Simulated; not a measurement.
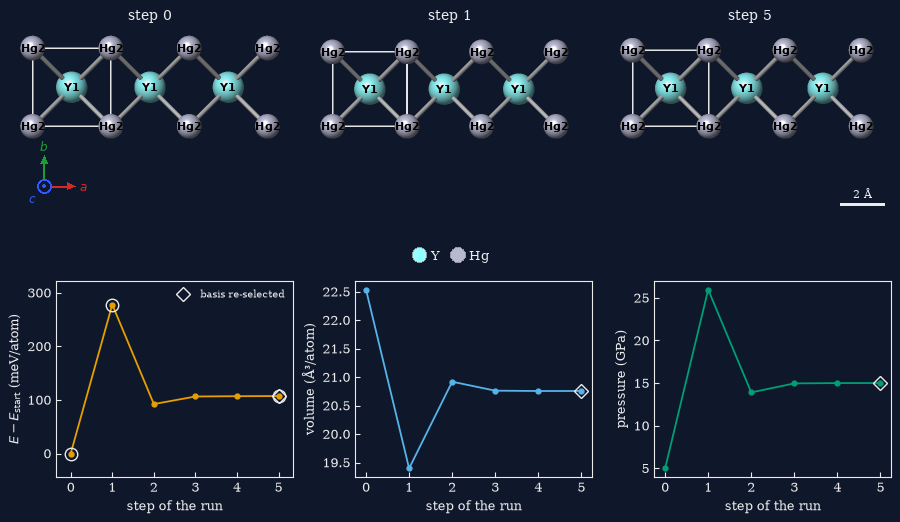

Frames of a relaxation of solid YHg (set up in Pm-3m), marked on the history of the run. The picture is a ball-and-stick view of the cell of the calculation, repeated 3 × 1 × 1 with one cell outlined, seen along the c axis.

Case: relaxed at 15 GPa.

These are results of DFT LDA, scalar-relativistic, plane waves, PAW, not measurements. (plane-wave cutoff 420 eV; k-point mesh 12 × 12 × 12; occupations fermi dirac; smearing width 0.15 eV; target pressure 15 GPa; no spin polarisation; cell and atoms relaxed; force threshold 0.001 eV/Å; at most 60 steps)

Question: Describe the path.

Answer: The atoms keep their places relative to the cell (all moves are under 0.005 Å). Cell: a = b = c 3.559 → 3.462 Å (−2.7 %). Volume −7.9 %. Among the contacts that change: Y1–Y1 3.559 → 3.462 Å, Y1–Hg2 3.082 → 2.999 Å. The space group stays Pm-3m (No. 221). Over 4 accepted moves (5 points after the start) the energy rises by 107 meV per atom. With the target pressure of 15 GPa, the enthalpy E + pV changes by −59.4 meV per atom. All forces vanish by symmetry, so only the cell relaxes. Pressure: 4.99 GPa at the start and 15.00 GPa at the end. At 1 point the geometry stayed and the basis and grid were re-selected for the new cell (energy shift of 0.3 meV per atom at most each time). The run took 11 s on 1 thread of Intel(R) Xeon(R) 6975P-C (Granite Rapids) (shared host), peak memory 0.45 GiB. From step 0 to 1: volume −13.9 %, energy +278 meV per atom. From step 1 to 5: volume +7.0 %, energy −171 meV per atom.

```tsv
step	E − E(0), meV/atom	pressure, GPa	volume, Å³/atom	note
0	0.00	4.99	22.535	
1	277.94	25.96	19.397	
2	92.24	13.90	20.919	
3	106.39	14.96	20.762	
4	106.93	15.00	20.756	
5	107.20	15.00	20.756	same geometry, new basis
```
